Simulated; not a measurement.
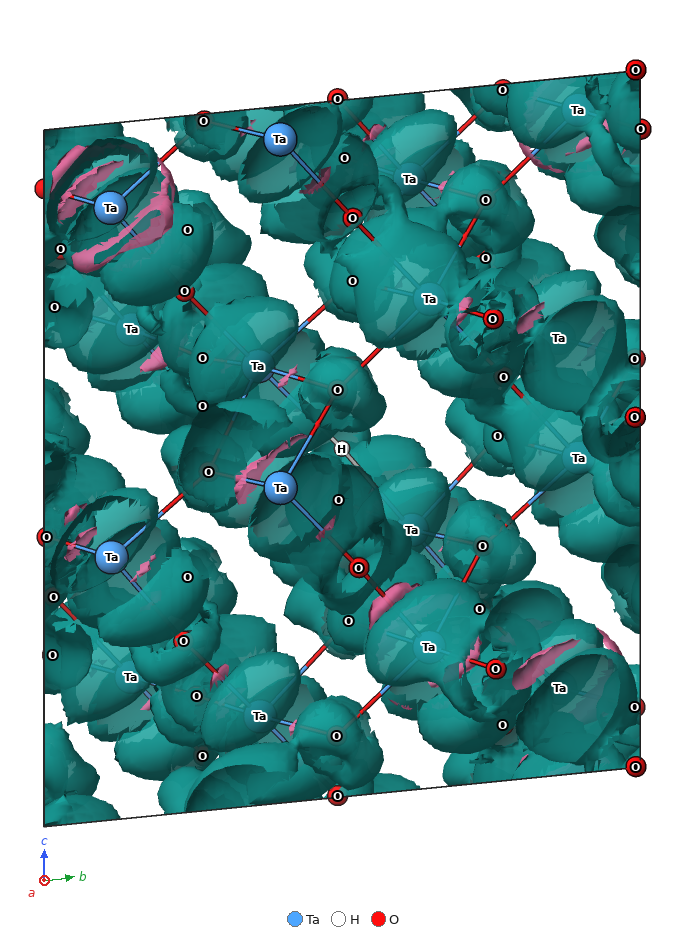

The picture shows: H on an oxygen site in Ta2O5 (56-site supercell, charge −1 at the neutral defect's positions). Change of density from the neutral defect, for each electron added, positive where density is gained: teal surfaces at +0.0015 and pink ones at −0.0015 1/Å³, in the supercell (defect at the centre) seen along the a axis (the regions close to the nuclei are left out). Cores are masked to 1.0 Å (Ta), 0.4 Å (H) and 0.6 Å (O).

Host space group P2/m; k mesh 2×1×1, Gaussian smearing of 0.05 eV; spin-polarised; the charge is compensated by a uniform background, with no correction for the cell's size. The host cell comes from a database of computed structures, not from a measurement. Periodic copies of the defect are only 7.9 Å apart, so its states may overlap. The defect started at one place with small seeded moments; other sites and spin states weren't tried.

All numbers below come from an electronic-structure code, DFT PBE, scalar-relativistic, plane waves, PAW.

In a PAW calculation such maps are meaningful between the atoms, not at the nuclei.

### Where does the charge come from or go?

The map is the change of the whole density, so it holds the host's screening as well as the carrier: under 10 % of it stands above the even share that like atoms far from the site hold, and about 15 % lies on the eleven atoms within 2.8 Å of the site, out of 56.
- Shares are sums over atomic cells sized by the Bader volumes.
- Neither charge state keeps a moment in this calculation; in the one with an odd electron count both spins share partly filled bands, which isn't shown to be the ground state.
- The charged cell has no gap at its Fermi level and the moment changes by less than the charge: the charge is exchanged largely with partly filled bands or levels, so in this small cell it isn't a clean charge state of the defect, whatever the isolated defect does.
- The neutral cell has no gap at its Fermi level: its highest electrons sit in a partly filled band, so moments needn't be whole; PBE's narrow gaps, its spreading of carriers and the small cell can add to this.

Timing: 4 timed runs behind this (inputs of 56 atoms) took 9 s to 2.4 min of wall time each, on 8 threads of Intel Xeon Platinum 8259CL (Skylake/Cascade Lake). Launch command: `dft run input.yaml --threads 8 --pin off --max-ram 16384MiB --backend cpu --events-out ev --progress --plain --runs-dir out`. The machines were shared, and the program was a development build.
